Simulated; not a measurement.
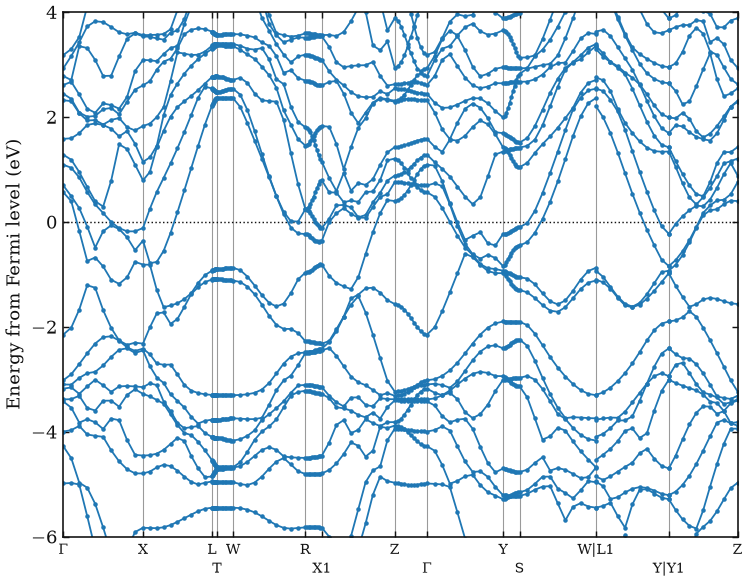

Band structure. Energies are counted from the Fermi level.

### Which system does the plot belong to?
A. Nb₃B₄, space group Immm, 7 atoms in the primitive cell (a = 7.75 Å, b = 7.75 Å, c = 7.75 Å, α = 156.65°, β = 155.38°, γ = 34.18°); LDA
B. EuCo₂P₂, space group I4/mmm (No. 139), 5 atoms in the primitive cell (a = 3.782 Å, c = 10.870 Å (tetragonal axes)); PBEsol
C. cubic perovskite-type CaTiO₃, space group Pm-3m (No. 221), 5 atoms in the cell, relaxed with r2SCAN (cubic a = 3.852 Å); PBE

A. A metal: bands cross the Fermi level along this path. At X the nearest levels lie 0.12 eV below and 0.79 eV above the Fermi level.

Method: LDA, built-in PAW, no spin polarisation, no spin-orbit coupling, 12×12×12 k mesh, 420 eV cutoff, Fermi-Dirac smearing of 0.05 eV.

Forces of over 1 eV/Å show positions far from the minimum, so gaps and moduli don't describe the material at rest. The PAW data sets were made with another functional. The cell is at −17 GPa in this functional. Bands are joined in order of energy, so crossings between the computed points show as kinks or gaps. In reduced coordinates of the cell that was run, X is (−0.261, 0.261, 0.261), L is (−0.499, 0.499, 0.024), T is (−0.5, 0.5, 0), W is (−0.75, 0.25, 0.25), R is (−0.5, 0, 0.5), X1 is (−0.739, −0.261, 0.739), Z is (−0.5, −0.5, 0.5), Y is (−0.262, 0.262, −0.262), S is (−0.5, 0, 0), L1 is (−0.501, 0.501, −0.024) and Y1 is (−0.738, −0.262, 0.262).

Wall-clock times: PBE band structure (5 atoms), 1.4 s on 2 threads of AMD EPYC 7R13 (Zen 3); LDA band structure (7 atoms), 49 s on 4 threads of Intel Xeon at 2.5 GHz (Skylake/Cascade Lake); PBEsol band structure (5 atoms), 3.1 min on 2 threads of Arm Neoverse V2. This isn't a like-for-like benchmark. The hosts were shared, so the times are rough. The program was a development build.
